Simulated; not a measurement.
# Nudged elastic band of C30N (part 1 of 3)

- system: C30N (defect cell, 31 atoms in the cell)
- method: DFT PBE+D3(BJ), scalar-relativistic, plane waves, PAW, no spin polarisation

The structure derives from a Materials Project entry. It belongs to a series of runs on one base structure; here: climbing-image band for the jump of N by 1.66 A.

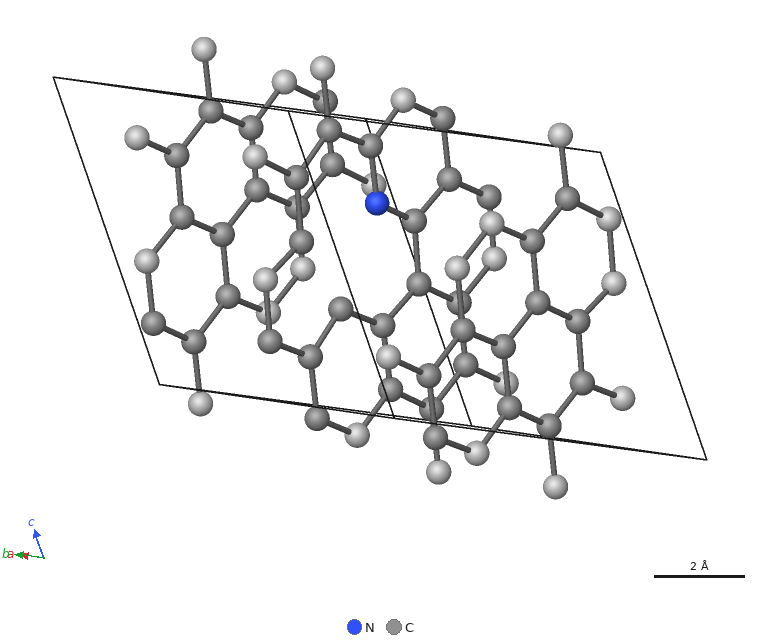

The starting structure (ball-and-stick view of the cell of the calculation, seen at an oblique angle; neighbours outside the cell are drawn fainter).

### Input file
```yaml
crystal:
  lattice:
    - [0.0, 0.0, 7.1348525476]
    - [-4.9294762873, 4.2690516923, 3.5674262738]
    - [-4.9294762874, -4.2690516922, 3.5674262738]
  atoms:
    - { symbol: "N", position: [0.375, 0.527820694, 0.722179306] }
    - { symbol: C, position: [0.875, 0.5409692001, 0.7090307999] }
    - { symbol: C, position: [0.2682236153, 0.9059601522, 0.5575926173] }
    - { symbol: C, position: [0.7493633453, 0.9182180399, 0.5830552694] }
    - { symbol: C, position: [0.1253359518, 0.2907228569, 0.4586052396] }
    - { symbol: C, position: [0.6191191034, 0.2981091023, 0.463652691] }
    - { symbol: C, position: [0.0006366547, 0.6669447306, 0.3317819601] }
    - { symbol: C, position: [0.4817763847, 0.6924073827, 0.3440398478] }
    - { symbol: C, position: [0.375, 0.0473000704, 0.2026999296] }
    - { symbol: C, position: [0.875, 0.0428429021, 0.2071570979] }
    - { symbol: C, position: [0.2495025088, 0.4144348542, 0.0865601282] }
    - { symbol: C, position: [0.744023535, 0.4218290279, 0.090123902] }
    - { symbol: C, position: [0.1308808966, 0.786347309, 0.9518908977] }
    - { symbol: C, position: [0.6246640482, 0.7913947604, 0.9592771431] }
    - { symbol: C, position: [1.005976465, 0.159876098, 0.8281709721] }
    - { symbol: C, position: [0.5004974912, 0.1634398718, 0.8355651458] }
    - { symbol: C, position: [0.4942969756, 0.3338310373, 0.6775750115] }
    - { symbol: C, position: [0.0012861679, 0.3308861516, 0.6665415126] }
    - { symbol: C, position: [0.875, 0.7087631376, 0.5412368624] }
    - { symbol: C, position: [0.2528432369, 0.0826596513, 0.4116538748] }
    - { symbol: C, position: [0.7469235955, 0.0889945463, 0.4171582626] }
    - { symbol: C, position: [0.1244444191, 0.4579003097, 0.293210852] }
    - { symbol: C, position: [0.6098716178, 0.4745360411, 0.3057207232] }
    - { symbol: C, position: [0.4971567631, 0.8383461252, 0.1673403487] }
    - { symbol: C, position: [0.0030764045, 0.8328417374, 0.1610054537] }
    - { symbol: C, position: [0.375, 0.2087199409, 0.0412800591] }
    - { symbol: C, position: [0.875, 0.2086190351, 0.0413809649] }
    - { symbol: C, position: [0.2557030244, 0.5724249885, 0.9161689627] }
    - { symbol: C, position: [0.7487138321, 0.5834584874, 0.9191138484] }
    - { symbol: C, position: [0.1401283822, 0.9442792768, 0.7754639589] }
    - { symbol: C, position: [0.6255555809, 0.956789148, 0.7920996903] }
basis:
  ecutwfc: 420
  xc_grid: 2
kpoints:
  mp_grid: { grid: [4, 4, 4], shift: [0.0, 0.0, 0.0] }
hamiltonian:
  xc: pbe
  dispersion: d3bj
scf:
  occupations: { method: gaussian, width: 0.1 }
output:
  forces: true
neb:
  images: 5
  f_tol: 0.05
  max_iterations: 70
  order_check: false
  final_atoms:
    - { symbol: "N", position: [0.375, 0.7221792833, 0.5278207167] }
    - { symbol: C, position: [0.875, 0.5412368425, 0.7087631575] }
    - { symbol: C, position: [0.2557030545, 0.9161688873, 0.5724250037] }
    - { symbol: C, position: [0.7487138312, 0.9191139099, 0.5834584277] }
    - { symbol: C, position: [0.1244444497, 0.2932107975, 0.4579003031] }
    - { symbol: C, position: [0.6098718629, 0.3057204543, 0.4745358199] }
    - { symbol: C, position: [0.0012861688, 0.6665415723, 0.3308860901] }
    - { symbol: C, position: [0.4942969455, 0.6775749963, 0.3338311127] }
    - { symbol: C, position: [0.375, 0.0412800495, 0.2087199505] }
    - { symbol: C, position: [0.875, 0.0413810103, 0.2086189897] }
    - { symbol: C, position: [0.2528431505, 0.4116539878, 0.0826597113] }
    - { symbol: C, position: [0.7469235731, 0.4171582683, 0.0889945854] }
    - { symbol: C, position: [0.1401281371, 0.7754641801, 0.9442795457] }
    - { symbol: C, position: [0.6255555503, 0.7920996969, 0.9567892025] }
    - { symbol: C, position: [1.0030764269, 0.1610054146, 0.8328417317] }
    - { symbol: C, position: [0.4971568495, 0.1673402887, 0.8383460122] }
    - { symbol: C, position: [0.4817767373, 0.3440394953, 0.6924070302] }
    - { symbol: C, position: [0.0006366904, 0.3317818904, 0.6669447288] }
    - { symbol: C, position: [0.875, 0.7090308337, 0.5409691663] }
    - { symbol: C, position: [0.2495025437, 0.0865600388, 0.4144348737] }
    - { symbol: C, position: [0.7440235796, 0.0901239035, 0.4218289372] }
    - { symbol: C, position: [0.1253359373, 0.458605303, 0.2907228224] }
    - { symbol: C, position: [0.6191191753, 0.4636525982, 0.2981090511] }
    - { symbol: C, position: [0.5004974563, 0.8355651263, 0.1634399612] }
    - { symbol: C, position: [0.0059764204, 0.8281710628, 0.1598760965] }
    - { symbol: C, position: [0.375, 0.2026999824, 0.0473000176] }
    - { symbol: C, position: [0.875, 0.2071570919, 0.0428429081] }
    - { symbol: C, position: [0.2682232627, 0.5575929698, 0.9059605047] }
    - { symbol: C, position: [0.7493633096, 0.5830552712, 0.9182181096] }
    - { symbol: C, position: [0.1308808247, 0.9518909489, 0.7863474018] }
    - { symbol: C, position: [0.6246640627, 0.9592771776, 0.791394697] }
```

Run on 4 threads of Arm Neoverse V1, 24 GiB of memory available, shared host.

Launch command:
```bash
dft run input.yaml --threads 4 --pin off --max-ram 10240MiB --backend cpu --events-out ev --progress --plain --runs-dir out
```

### Log
```
Warning: neb: disabling space-group detection — the band's intermediate images generally break the endpoint symmetry, so no spatial operation reduces the k-mesh or symmetrises the density, except that a semilocal band can use its path's symmetry ahead of convergence; time reversal is kept, so that k and −k are solved as one point where they differ and the mesh holds both, and exact exchange and, on two spinor components, a DFT+U term hold to it where the run has them: on two components no moment then forms, and a state that bears one, which a typed moment (crystal.atoms[].spin; refused beside efield: under a hybrid functional) reaches, can lie lower, under hf by electronvolts; crystal.symmetry.detect: false (a key that needs symmetry detection or time reversal refuses this as the deck is read) with time_reversal: false beside it drops time reversal too
Engine: dft, aarch64-unknown-linux-gnu
Pseudopotentials: kind: paw
Pseudopotential: N, paw, valence charge 5, recommended cutoff 420 eV (normal), N.paw
Pseudopotential: C, paw, valence charge 4, recommended cutoff 420 eV (normal), C.paw
Functional definition: PBE
  parameter kappa = 0.804
  parameter beta = 0.06672455060314922
  exchange = pbe_x(kappa = kappa, mu = beta*pi^2/3)
  correlation = pbe_c(beta = beta)
parallel-image band execution: 4 concurrent image workers
NEB image 0
Crystal: 31 atoms, lattice volume = 300.294 Å³
Basis set: ecut = 420 eV, 5865 PW (Γ), exchange–correlation on 96×100×100 points (8 copies of the dense FFT grid, shifted against one another)
Bands: 94, of which v1, the nominal top of the filled ones, is band 63 counted from 1 (62 counted from 0)
Symmetry: 1 space group operations
k-points: 36 of 64 (time reversal used)
Non-local potential: N, projectors of the file, l = 0: 2, l = 1: 2, l = 2: 1
Non-local potential: C, projectors of the file, l = 0: 2, l = 1: 2, l = 2: 1
PAW form: soft (Blöchl's): semilocal exchange-correlation on the pseudo side does not see the compensation charge
PAW one-centre angular grid: N, 110 points (default); XC on 64 Gauss nodes
PAW one-centre angular grid: C, 110 points (default); XC on 64 Gauss nodes
Initial density: superposition of atomic densities (neutral atoms: chi_scale 0, normalization atom), corrected by the library's trained network
Initial wavefunctions: pseudopotential atomic-orbital guess
Functional: x = pbe(κ = 0.804, μ = 0.2195149727645171), c = pbe(β = 0.06672455060314922)
SCF iter   1: F=—  HF=-7910.348643 eV  |F-HF|=—  |Δ(HF+E_count)|=         —  Δρ=7.27e-3  dr2=2.40e-1  ethr=1.77e-3  ⟨swp⟩=8.3  Hψ=17795  notcnv=0  defer=450
preconditioner: auto → LDOS  [metal: Δε(μ)=0.078 eV  Ē_g=15.094 eV  σ=0.100 eV  W_gap=0.42  n_scr=66 (ndim 8)  ℏωp=24.0 eV  f_vac=0.053  D(μ)=3.57/eV (n_scr^D=14)  β→1.0]
SCF iter   2: F=—  HF=-7910.300605 eV  |F-HF|=—  |Δ(HF+E_count)|=   4.80e-2  Δρ=3.58e-3  dr2=3.34e-2  ethr=1.92e-4  ⟨swp⟩=2.2  Hψ=5831  notcnv=0  defer=775
SCF iter   3: F=—  HF=-7910.300160 eV  |F-HF|=—  |Δ(HF+E_count)|=   4.45e-4  Δρ=2.03e-3  dr2=1.81e-2  ethr=2.67e-5  ⟨swp⟩=2.0  Hψ=4778  notcnv=0  defer=775
SCF iter   4: F=—  HF=-7910.297061 eV  |F-HF|=—  |Δ(HF+E_count)|=   3.10e-3  Δρ=9.01e-4  dr2=3.82e-3  ethr=1.45e-5  ⟨swp⟩=2.0  Hψ=4123  notcnv=0  defer=775
SCF iter   5: F=—  HF=-7910.296406 eV  |F-HF|=—  |Δ(HF+E_count)|=   6.55e-4  Δρ=3.32e-4  dr2=4.59e-4  ethr=3.06e-6  ⟨swp⟩=2.0  Hψ=3782  notcnv=0  defer=775
SCF iter   6: F=—  HF=-7910.296336 eV  |F-HF|=—  |Δ(HF+E_count)|=   6.99e-5  Δρ=1.03e-4  dr2=4.15e-5  ethr=3.67e-7  ⟨swp⟩=2.0  Hψ=4777  notcnv=0  defer=775
SCF iter   7: F=—  HF=-7910.296166 eV  |F-HF|=—  |Δ(HF+E_count)|=   1.70e-4  Δρ=3.46e-5  dr2=4.14e-6  ethr=3.32e-8  ⟨swp⟩=2.0  Hψ=4883  notcnv=0  defer=695
SCF iter   8: F=—  HF=-7910.296166 eV  |F-HF|=—  |Δ(HF+E_count)|=   1.57e-7  Δρ=1.61e-5  dr2=1.05e-6  ethr=3.31e-9  ⟨swp⟩=2.0  Hψ=4209  notcnv=0  defer=695
SCF iter   9: F=—  HF=-7910.296166 eV  |F-HF|=—  |Δ(HF+E_count)|=   7.54e-8  Δρ=7.33e-6  dr2=2.05e-7  ethr=8.41e-10  ⟨swp⟩=2.0  Hψ=4046  notcnv=0  defer=695
SCF iter  10: F=-7910.296166 eV  HF=-7910.296166 eV  |F-HF|=1.72e-8  |Δ(HF+E_count)|=   3.59e-8  Δρ=3.44e-6  dr2=3.73e-8  ethr=8.00e-11  ⟨swp⟩=4.0  Hψ=10004  notcnv=0
SCF 1 converged in 10 iterations: F = -7910.296166 eV  dr2 = 3.73e-8
  greatest PAW one-centre occupation: 0.811 electrons in one spin orbital (limit 2), on the N atom at site 0 (counted from 0), in its partial waves of l = 0
NSCF: frozen V_eff on 36 k-points
NEB image 6
SCF iter   1: F=—  HF=-7910.348605 eV  |F-HF|=—  |Δ(HF+E_count)|=         —  Δρ=7.28e-3  dr2=2.41e-1  ethr=1.77e-3  ⟨swp⟩=8.3  Hψ=17773  notcnv=0  defer=446
preconditioner: auto → LDOS  [metal: Δε(μ)=0.078 eV  Ē_g=15.093 eV  σ=0.100 eV  W_gap=0.42  n_scr=66 (ndim 8)  ℏωp=24.0 eV  f_vac=0.053  D(μ)=3.57/eV (n_scr^D=14)  β→1.0]
SCF iter   2: F=—  HF=-7910.300610 eV  |F-HF|=—  |Δ(HF+E_count)|=   4.80e-2  Δρ=3.58e-3  dr2=3.34e-2  ethr=1.92e-4  ⟨swp⟩=2.1  Hψ=5781  notcnv=0  defer=774
SCF iter   3: F=—  HF=-7910.300161 eV  |F-HF|=—  |Δ(HF+E_count)|=   4.49e-4  Δρ=2.03e-3  dr2=1.81e-2  ethr=2.67e-5  ⟨swp⟩=2.0  Hψ=4778  notcnv=0  defer=774
SCF iter   4: F=—  HF=-7910.297063 eV  |F-HF|=—  |Δ(HF+E_count)|=   3.10e-3  Δρ=9.02e-4  dr2=3.82e-3  ethr=1.45e-5  ⟨swp⟩=2.0  Hψ=4123  notcnv=0  defer=774
SCF iter   5: F=—  HF=-7910.296406 eV  |F-HF|=—  |Δ(HF+E_count)|=   6.57e-4  Δρ=3.31e-4  dr2=4.59e-4  ethr=3.06e-6  ⟨swp⟩=2.0  Hψ=3770  notcnv=0  defer=774
SCF iter   6: F=—  HF=-7910.296337 eV  |F-HF|=—  |Δ(HF+E_count)|=   6.97e-5  Δρ=1.03e-4  dr2=4.17e-5  ethr=3.68e-7  ⟨swp⟩=2.0  Hψ=4777  notcnv=0  defer=774
SCF iter   7: F=—  HF=-7910.296166 eV  |F-HF|=—  |Δ(HF+E_count)|=   1.71e-4  Δρ=3.46e-5  dr2=4.14e-6  ethr=3.33e-8  ⟨swp⟩=2.0  Hψ=4898  notcnv=0  defer=686
SCF iter   8: F=—  HF=-7910.296166 eV  |F-HF|=—  |Δ(HF+E_count)|=   1.53e-7  Δρ=1.61e-5  dr2=1.05e-6  ethr=3.31e-9  ⟨swp⟩=2.0  Hψ=4190  notcnv=0  defer=686
SCF iter   9: F=—  HF=-7910.296166 eV  |F-HF|=—  |Δ(HF+E_count)|=   7.60e-8  Δρ=7.30e-6  dr2=2.03e-7  ethr=8.42e-10  ⟨swp⟩=2.0  Hψ=4033  notcnv=0  defer=686
SCF iter  10: F=-7910.296166 eV  HF=-7910.296166 eV  |F-HF|=1.74e-8  |Δ(HF+E_count)|=   3.54e-8  Δρ=3.44e-6  dr2=3.74e-8  ethr=8.00e-11  ⟨swp⟩=4.0  Hψ=9998  notcnv=0
SCF 2 converged in 10 iterations: F = -7910.296166 eV  dr2 = 3.74e-8
[... from here on the iterations of each SCF are left out, up to the last one ...]
NSCF: frozen V_eff on 36 k-points
NEB end point (image 0): max|allowed force component| = 1.601e-2 eV/Å (the criterion of neb.relax_end_points is 1.000e-2)
NEB end point (image 6): max|allowed force component| = 1.600e-2 eV/Å (the criterion of neb.relax_end_points is 1.000e-2)
NEB image 1
preconditioner: auto → LDOS  [insulator: Δε(μ)=0.117 eV  Ē_g=14.935 eV  σ=0.100 eV  W_gap=0.58  n_scr=66 (ndim 8)  ℏωp=24.0 eV  f_vac=0.051  D(μ)=2.79/eV (n_scr^D=14)  ε∞_Penn≈3.6  β→1.0]
SCF 3 converged in 9 iterations: F = -7908.954472 eV  dr2 = 3.22e-8
NEB image 2
preconditioner: auto → LDOS  [metal: Δε(μ)=0.013 eV  Ē_g=14.761 eV  σ=0.100 eV  W_gap=0.07  n_scr=66 (ndim 8)  ℏωp=24.0 eV  f_vac=0.050  D(μ)=2.70/eV (n_scr^D=14)  β→1.0]
SCF 4 converged in 9 iterations: F = -7905.790853 eV  dr2 = 4.45e-8
NEB image 3
preconditioner: auto → LDOS  [insulator: Δε(μ)=0.184 eV  Ē_g=14.690 eV  σ=0.100 eV  W_gap=0.66  n_scr=66 (ndim 8)  ℏωp=24.0 eV  f_vac=0.050  D(μ)=8.19/eV (n_scr^D=58)  ε∞_Penn≈3.7  β→1.0]
SCF 5 converged in 12 iterations: F = -7903.868190 eV  dr2 = 1.94e-8
NEB image 4
preconditioner: auto → LDOS  [metal: Δε(μ)=0.013 eV  Ē_g=14.765 eV  σ=0.100 eV  W_gap=0.07  n_scr=66 (ndim 8)  ℏωp=24.0 eV  f_vac=0.050  D(μ)=2.70/eV (n_scr^D=14)  β→1.0]
SCF 6 converged in 9 iterations: F = -7905.790853 eV  dr2 = 4.47e-8
NEB image 5
SCF 7 converged in 9 iterations: F = -7908.954474 eV  dr2 = 3.24e-8
NEB iter   1: max|band force component| = 4.241e0 eV/Å  barrier→ = 6.4280 eV  barrier← = 6.4280 eV  Δτ_max = 0.0723 Å  (68 SCF iters)
NEB image 1
Initial density: handed on by an earlier stage of this run
Initial wavefunctions: those handed on with the density
preconditioner: auto → LDOS  [insulator: Δε(μ)=0.117 eV  Ē_g=14.945 eV  σ=0.100 eV  W_gap=0.59  n_scr=66 (ndim 8)  ℏωp=24.0 eV  f_vac=0.058  D(μ)=3.19/eV (n_scr^D=14)  ε∞_Penn≈3.6  β→1.0]
SCF 8 converged in 8 iterations: F = -7909.371901 eV  dr2 = 5.29e-8
NEB image 2
preconditioner: auto → LDOS  [metal: Δε(μ)=0.076 eV  Ē_g=14.784 eV  σ=0.100 eV  W_gap=0.37  n_scr=66 (ndim 8)  ℏωp=24.0 eV  f_vac=0.055  D(μ)=10.47/eV (n_scr^D=70)  β→1.0]
SCF 9 converged in 16 iterations: F = -7906.533109 eV  dr2 = 8.35e-8
NEB image 3
preconditioner: auto → LDOS  [metal: Δε(μ)=0.002 eV  Ē_g=14.667 eV  σ=0.100 eV  W_gap=0.01  n_scr=66 (ndim 8)  ℏωp=24.0 eV  f_vac=0.053  D(μ)=11.30/eV (n_scr^D=80)  β→1.0]
SCF 10 converged in 13 iterations: F = -7904.626900 eV  dr2 = 3.57e-8
NEB image 4
SCF 11 converged in 16 iterations: F = -7906.533101 eV  dr2 = 8.32e-8
NEB image 5
SCF 12 converged in 8 iterations: F = -7909.371896 eV  dr2 = 5.28e-8
NEB iter   2: max|band force component| = 2.081e0 eV/Å  barrier→ = 5.6693 eV  barrier← = 5.6693 eV  Δτ_max = 0.1884 Å  (61 SCF iters)
[... from here on the SCF iterations and repeated set-up lines of each step are left out, up to the last step ...]
NEB image 1
SCF 13 converged in 12 iterations: F = -7909.592793 eV  dr2 = 1.35e-8
NEB image 2
SCF 14 converged in 17 iterations: F = -7907.262052 eV  dr2 = 4.89e-8
NEB image 3
SCF 15 converged in 11 iterations: F = -7905.581887 eV  dr2 = 5.23e-8
NEB image 4
SCF 16 converged in 17 iterations: F = -7907.262037 eV  dr2 = 4.91e-8
NEB image 5
SCF 17 converged in 12 iterations: F = -7909.592778 eV  dr2 = 1.37e-8
NEB iter   3: max|band force component| = 2.103e0 eV/Å  barrier→ = 4.7143 eV  barrier← = 4.7143 eV  Δτ_max = 0.0564 Å  (69 SCF iters)
NEB image 1
SCF 18 converged in 11 iterations: F = -7909.692348 eV  dr2 = 3.40e-8
NEB image 2
SCF 19 converged in 18 iterations: F = -7907.293043 eV  dr2 = 5.78e-8
NEB image 3
SCF 20 converged in 12 iterations: F = -7905.787567 eV  dr2 = 6.46e-8
NEB image 4
SCF 21 converged in 18 iterations: F = -7907.293014 eV  dr2 = 5.38e-8
NEB image 5
SCF 22 converged in 11 iterations: F = -7909.692331 eV  dr2 = 3.37e-8
NEB iter   4: max|band force component| = 1.242e0 eV/Å  barrier→ = 4.5086 eV  barrier← = 4.5086 eV  Δτ_max = 0.0311 Å  (70 SCF iters)
NEB image 1
SCF 23 converged in 10 iterations: F = -7909.674707 eV  dr2 = 6.38e-8
NEB image 2
SCF 24 converged in 15 iterations: F = -7907.292363 eV  dr2 = 6.97e-8
NEB image 3
SCF 25 converged in 9 iterations: F = -7905.894078 eV  dr2 = 5.19e-8
NEB image 4
SCF 26 converged in 15 iterations: F = -7907.292330 eV  dr2 = 6.78e-8
NEB image 5
SCF 27 converged in 10 iterations: F = -7909.674689 eV  dr2 = 6.68e-8
NEB iter   5: max|band force component| = 2.844e-1 eV/Å  barrier→ = 4.4021 eV  barrier← = 4.4021 eV  CI = image 3  Δτ_max = 0.0182 Å  (59 SCF iters)
NEB image 1
SCF 28 converged in 7 iterations: F = -7909.680149 eV  dr2 = 3.30e-8
```
